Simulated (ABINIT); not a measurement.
# ZrH₂: optical-spectrum calculation (part 2 of 2)

ZrH₂ (3 atoms in the cell); Kohn-Sham DFT of a periodic cell, PBEsol, PseudoDojo NC SR PBEsol v0.4.1 standard, no spin polarisation (ABINIT 10.8.3); cutoff 870.76 eV, 6×6×6 k-mesh, fermi-dirac of 0.05 eV. The structure derives from a Materials Project entry.

## Log, continued
```
 cartesian forces (hartree/bohr) at end:
    1     -0.00000000000000    -0.00000000000000    -0.00000000000000
    2     -0.00000000000000    -0.00000000000000    -0.00000000000000
    3     -0.00000000000000    -0.00000000000000    -0.00000000000000
 frms,max,avg= 0.0000000E+00 0.0000000E+00   0.000E+00  0.000E+00  0.000E+00 h/b

 cartesian forces (eV/Angstrom) at end:
    1     -0.00000000000000    -0.00000000000000    -0.00000000000000
    2     -0.00000000000000    -0.00000000000000    -0.00000000000000
    3     -0.00000000000000    -0.00000000000000    -0.00000000000000
 frms,max,avg= 0.0000000E+00 0.0000000E+00   0.000E+00  0.000E+00  0.000E+00 e/A
 length scales=  1.889726125908  1.889726125908  1.889726125908 bohr
              =  1.000000000000  1.000000000000  1.000000000000 angstroms
 Fermi (or HOMO) energy (hartree) =   0.36195   Average Vxc (hartree)=  -0.42180
 Eigenvalues (hartree) for nkpt=  28  k points:
 kpt#   1, nband= 11, wtk=  0.02778, kpt= -0.0833 -0.1667  0.0000 (reduced coord)
  -1.44493   -0.63420   -0.63027   -0.63001    0.03158    0.23528    0.36161    0.36218
   0.41923    0.44906    0.45659
      occupation numbers for kpt#   1
   2.00000    2.00000    2.00000    2.00000    2.00000    2.00000    1.09207    0.93536
   0.00000    0.00000    0.00000
 prteigrs : prtvol=0 or 1, do not print more k-points.

--- !EnergyTerms
iteration_state     : {dtset: 1, }
comment             : Components of total free energy in Hartree
kinetic             :  1.55517678853266E+01
hartree             :  7.31048684158233E+00
xc                  : -1.06881443557765E+01
Ewald energy        : -3.89906259786586E+01
psp_core            :  1.45381112669035E+00
local_psp           : -3.15097437565981E+01
non_local_psp       :  5.05625671787030E+00
internal            : -5.18161915195636E+01
'-kT*entropy'       : -4.84115426521200E-04
total_energy        : -5.18166756349901E+01
total_energy_eV     : -1.41000357468643E+03
band_energy         : -5.52000904847540E+00
...

 Cartesian components of stress tensor (hartree/bohr^3)
  sigma(1 1)=  1.58335213E-04  sigma(3 2)=  0.00000000E+00
  sigma(2 2)=  1.58335213E-04  sigma(3 1)=  0.00000000E+00
  sigma(3 3)=  1.58335213E-04  sigma(2 1)=  0.00000000E+00

-Cartesian components of stress tensor (GPa)         [Pressure= -4.6584E+00 GPa]
- sigma(1 1)=  4.65838281E+00  sigma(3 2)=  0.00000000E+00
- sigma(2 2)=  4.65838281E+00  sigma(3 1)=  0.00000000E+00
- sigma(3 3)=  4.65838281E+00  sigma(2 1)=  0.00000000E+00

================================================================================
== DATASET  2 ==================================================================

--- !DatasetInfo
iteration_state: {dtset: 2, }
dimensions: {natom: 3, nkpt: 28, mband: 19, nsppol: 1, nspinor: 1, nspden: 1, mpw: 1642, }
cutoff_energies: {ecut:  32.0, pawecutdg:  -1.0, }
electrons: {nelect:   1.40000000E+01, charge:   0.00000000E+00, occopt:   3.00000000E+00, tsmear:   1.83746611E-03, }
meta: {optdriver: 0, ionmov: 0, optcell: 0, iscf: -3, paral_kgb: 0, }
...

 mkfilename : getden/=0, take file _DEN from output of DATASET   1.

 Real(R)+Recip(G) space primitive vectors, cartesian coordinates (Bohr,Bohr^-1):
 R(1)=  0.0000000  4.5527754  4.5527754  G(1)= -0.1098231  0.1098231  0.1098231
 R(2)=  4.5527754  0.0000000  4.5527754  G(2)=  0.1098231 -0.1098231  0.1098231
 R(3)=  4.5527754  4.5527754  0.0000000  G(3)=  0.1098231  0.1098231 -0.1098231
 Unit cell volume ucvol=  1.8873771E+02 bohr^3
 Angles (23,13,12)=  6.00000000E+01  6.00000000E+01  6.00000000E+01 degrees

 getcut: wavevector=  0.0000  0.0000  0.0000  ngfft=  36  36  36
         ecut(hartree)=     32.000   => boxcut(ratio)=   2.19569
--------------------------------------------------------------------------------

================================================================================

--- !BeginCycle
iteration_state: {dtset: 2, }
solver: {iscf: -3, nstep: 120, nline: 4, wfoptalg: 0, }
tolerances: {tolwfr: 1.00E-12, }
...

     iter   Etot(hartree)      deltaE(h)  residm     vres2
 Non-SCF case, kpt    1 ( -0.08333 -0.16667  0.00000), residuals and eigenvalues=
  2.40E-13  3.09E-13  3.79E-13  1.45E-13  5.04E-13  1.67E-13  5.71E-13  2.46E-13
  6.52E-13  8.84E-13  3.29E-13  6.55E-14  2.87E-13  4.16E-13  5.62E-13  3.94E-11
  2.20E-10  1.23E-09  2.46E-07
 -1.4449E+00 -6.3420E-01 -6.3027E-01 -6.3001E-01  3.1581E-02  2.3528E-01
  3.6161E-01  3.6218E-01  4.1923E-01  4.4906E-01  4.5659E-01  6.8836E-01
  8.3662E-01  8.3783E-01  9.1015E-01  9.9002E-01  1.0063E+00  1.0563E+00
  1.1189E+00
 prteigrs : prtvol=0 or 1, do not print more k-points.

--- !ResultsGS
iteration_state: {dtset: 2, }
comment   : Summary of ground state results
lattice_vectors:
- [  0.0000000,   4.5527754,   4.5527754, ]
- [  4.5527754,   0.0000000,   4.5527754, ]
- [  4.5527754,   4.5527754,   0.0000000, ]
lattice_lengths: [   6.43860,    6.43860,    6.43860, ]
lattice_angles: [ 60.000,  60.000,  60.000, ] # degrees, (23, 13, 12)
lattice_volume:   1.8873771E+02
convergence: {deltae:  0.000E+00, res2:  0.000E+00, residm:  9.988E-13, diffor:  0.000E+00, }
etotal    :  -5.18166756E+01
entropy   :   0.00000000E+00
fermie    :   3.61945824E-01
cartesian_stress_tensor: null
pressure_GPa: null
xred      :
- [  0.0000E+00,   0.0000E+00,   0.0000E+00, Zr]
- [  2.5000E-01,   2.5000E-01,   2.5000E-01,  H]
- [  7.5000E-01,   7.5000E-01,   7.5000E-01,  H]
cartesian_forces: null
force_length_stats: {min: null, max: null, mean: null, }
...

 Integrated electronic density in atomic spheres:
 ------------------------------------------------
 Atom  Sphere_radius  Integrated_density
    1        2.00000          8.41913442
    2        2.00000          1.65201754
    3        2.00000          1.65201754
================================================================================

 ----iterations are completed or convergence reached----

 Mean square residual over all n,k,spin=   42.927E-14; max=  99.884E-14
 reduced coordinates (array xred) for    3 atoms
       0.000000000000      0.000000000000      0.000000000000
       0.250000000000      0.250000000000      0.250000000000
       0.750000000000      0.750000000000      0.750000000000

 cartesian coordinates (angstrom) at end:
    1      0.00000000000000     0.00000000000000     0.00000000000000
    2      1.20461250000000     1.20461250000000     1.20461250000000
    3      3.61383750000000     3.61383750000000     3.61383750000000
 length scales=  1.889726125908  1.889726125908  1.889726125908 bohr
              =  1.000000000000  1.000000000000  1.000000000000 angstroms
 Eigenvalues (hartree) for nkpt=  28  k points:
 kpt#   1, nband= 19, wtk=  0.02778, kpt= -0.0833 -0.1667  0.0000 (reduced coord)
  -1.44493   -0.63420   -0.63027   -0.63001    0.03158    0.23528    0.36161    0.36218
   0.41923    0.44906    0.45659    0.68836    0.83662    0.83783    0.91015    0.99002
   1.00629    1.05635    1.11887
      occupation numbers for kpt#   1
   2.00000    2.00000    2.00000    2.00000    2.00000    2.00000    1.09207    0.93536
   0.00000    0.00000    0.00000    0.00000    0.00000    0.00000    0.00000    0.00000
   0.00000    0.00000    0.00000
 prteigrs : prtvol=0 or 1, do not print more k-points.

--- !EnergyTerms
iteration_state     : {dtset: 2, }
comment             : Components of total free energy in Hartree
kinetic             :  1.55517679603359E+01
hartree             :  7.31048684158233E+00
xc                  : -1.06881443557765E+01
Ewald energy        : -3.89906259786586E+01
psp_core            :  1.45381112669035E+00
local_psp           : -3.15097437565981E+01
non_local_psp       :  5.05625682279416E+00
internal            : -5.18161913396305E+01
'-kT*entropy'       : -4.84115427966560E-04
total_energy        : -5.18166754550584E+01
...

--- !EnergyTermsDC
iteration_state     : {dtset: 2, }
comment             : '"Double-counting" decomposition of free energy'
band_energy         : -5.52000908265847E+00
Ewald energy        : -3.89906259786586E+01
psp_core            :  1.45381112669035E+00
xc_dc               : -8.75936758493459E+00
internal            : -5.18161915195613E+01
'-kT*entropy'       : -4.84115427966560E-04
total_energy_dc     : -5.18166756349893E+01
...

================================================================================
== DATASET  3 ==================================================================

--- !DatasetInfo
iteration_state: {dtset: 3, }
dimensions: {natom: 3, nkpt: 28, mband: 15, nsppol: 1, nspinor: 1, nspden: 1, mpw: 1642, }
cutoff_energies: {ecut:  32.0, pawecutdg:  -1.0, }
electrons: {nelect:   1.40000000E+01, charge:   0.00000000E+00, occopt:   3.00000000E+00, tsmear:   1.83746611E-03, }
meta: {optdriver: 8, wfk_task: 7, }
...

 mkfilename : getwfk/=0, take file _WFK from output of DATASET   2.

--------------------------------------------------------------------------------

 Computation of velocity matrix elements (DDK)

 Parameters extracted from the Abinit header:
    ecut:     32.0
    nkpt:    864
    mband:   19
    nsppol:  1
    nspinor: 1
    useylm:  0
    inclvkb: 2
    bmin: 1, bmax: 19
    Computing diagonal and off-diagonal matrix elements
    Between band index bmin: 1, bmax: 19

== END DATASET(S) ==============================================================
================================================================================

 -outvars: echo values of variables after computation  --------
            acell      1.8897261259E+00  1.8897261259E+00  1.8897261259E+00 Bohr
           etotal1    -5.1816675635E+01
           etotal2    -5.1816675635E+01
           etotal3     0.0000000000E+00
            fcart1    -0.0000000000E+00 -0.0000000000E+00 -0.0000000000E+00
                      -0.0000000000E+00 -0.0000000000E+00 -0.0000000000E+00
                      -0.0000000000E+00 -0.0000000000E+00 -0.0000000000E+00
            fcart3     0.0000000000E+00  0.0000000000E+00  0.0000000000E+00
                       0.0000000000E+00  0.0000000000E+00  0.0000000000E+00
                       0.0000000000E+00  0.0000000000E+00  0.0000000000E+00
            rprim      0.0000000000E+00  2.4092250000E+00  2.4092250000E+00
                       2.4092250000E+00  0.0000000000E+00  2.4092250000E+00
                       2.4092250000E+00  2.4092250000E+00  0.0000000000E+00
           strten1     1.5833521334E-04  1.5833521334E-04  1.5833521334E-04
                       0.0000000000E+00  0.0000000000E+00  0.0000000000E+00
           strten3     0.0000000000E+00  0.0000000000E+00  0.0000000000E+00
                       0.0000000000E+00  0.0000000000E+00  0.0000000000E+00
           xangst      0.0000000000E+00  0.0000000000E+00  0.0000000000E+00
                       1.2046125000E+00  1.2046125000E+00  1.2046125000E+00
                       3.6138375000E+00  3.6138375000E+00  3.6138375000E+00
             xred      0.0000000000E+00  0.0000000000E+00  0.0000000000E+00
                       2.5000000000E-01  2.5000000000E-01  2.5000000000E-01
                       7.5000000000E-01  7.5000000000E-01  7.5000000000E-01
 Calculation completed.
```

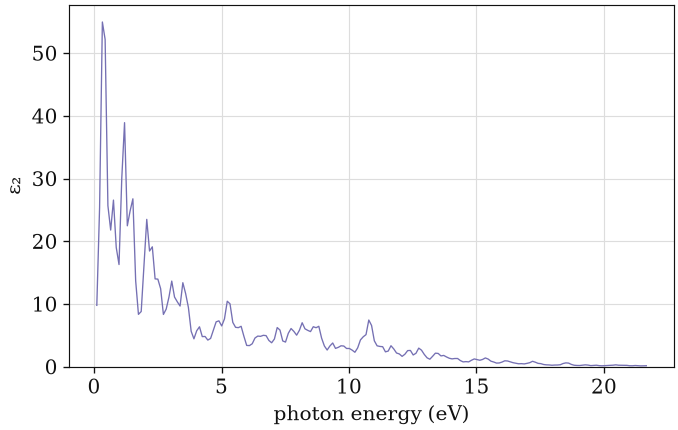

Figure 1. Imaginary part of the dielectric function (first component that the program prints). The highest peak, 55.0, lies at 0.33 eV.

This output came from the following input.

## Input file
```
# Datasets
ndtset 3

# Pseudopotentials
pp_dirpath "./"
pseudos "Zr.upf, H.upf"

# Structure
acell 3*1.0 Angstrom
rprim
     0.0000000000     2.4092250000     2.4092250000
     2.4092250000     0.0000000000     2.4092250000
     2.4092250000     2.4092250000     0.0000000000
ntypat 2
znucl 40 1
natom 3
typat 1 2 2
xred
            0.0            0.0            0.0
            1/4            1/4            1/4
            3/4            3/4            3/4

# Plane-wave basis
ecut 32.0

# k points
ngkpt 6 6 6
nshiftk 4
shiftk
     0.5000000000     0.5000000000     0.5000000000
     0.5000000000     0.0000000000     0.0000000000
     0.0000000000     0.5000000000     0.0000000000
     0.0000000000     0.0000000000     0.5000000000
istwfk *1

# Exchange and correlation
ixc -116133

# Bands and occupations
occopt 3
tsmear 0.05 eV

# SCF cycle
nstep 80

# Output
iomode 3
prteig 0
prtebands 0

# Dataset 1: ground state
nband1 11
tolvrs1 1.0e-12
prtden1 1
prtwf1 0
kptopt1 1

# Dataset 2: empty bands at fixed density
iscf2 -3
getden2 1
nband2 19
nbdbuf2 4
tolwfr2 1.0e-12
nstep2 120
prtden2 0
kptopt2 1

# Dataset 3: wave functions and velocity matrix elements in the full zone
optdriver3 8
wfk_task3 "wfk_optics_fullbz"
getwfk3 2
nband3 15
kptopt3 1
prtevk3 1
inclvkb3 2
```

## File optic.abi
```
&FILES
 ddkfile_1 = 'runo_DS3_1_EVK.nc',
 ddkfile_2 = 'runo_DS3_2_EVK.nc',
 ddkfile_3 = 'runo_DS3_3_EVK.nc',
 wfkfile = 'runo_DS3_WFK.nc'
/
&PARAMETERS
 broadening = 0.003675,
 domega = 0.002,
 maxomega = 0.8,
 scissor = 0.000000,
 tolerance = 0.002
/
&COMPUTATIONS
 num_lin_comp = 1,
 lin_comp = 11,
 num_nonlin_comp = 0
/
```

Run as:
```bash
abinit run.abi > log 2>&1
optic optic.abi > optic.log 2>&1
```

## Summary

```json
{"quantity": "outcome", "value": "converged"}
{"quantity": "space group (tolerance 0.01 Å)", "value": "Fm-3m (225)"}
{"quantity": "electrons treated", "value": "14"}
{"quantity": "free energy", "value": "−1410.0036 eV"}
{"quantity": "Fermi energy of the self-consistent step", "value": "9.849 eV"}
{"quantity": "pressure", "value": "−4.66 GPa"}
{"quantity": "largest force (length of the vector)", "value": "under 0.001 eV/Å"}
{"quantity": "hardware", "value": "1 thread of Arm Neoverse V2, 24 GiB of memory available, shared host"}
{"quantity": "wall time", "value": "40 s"}
{"quantity": "peak memory", "value": "0.52 GiB"}
```

## Notes

Points of doubt noted for this run: no intraband term.
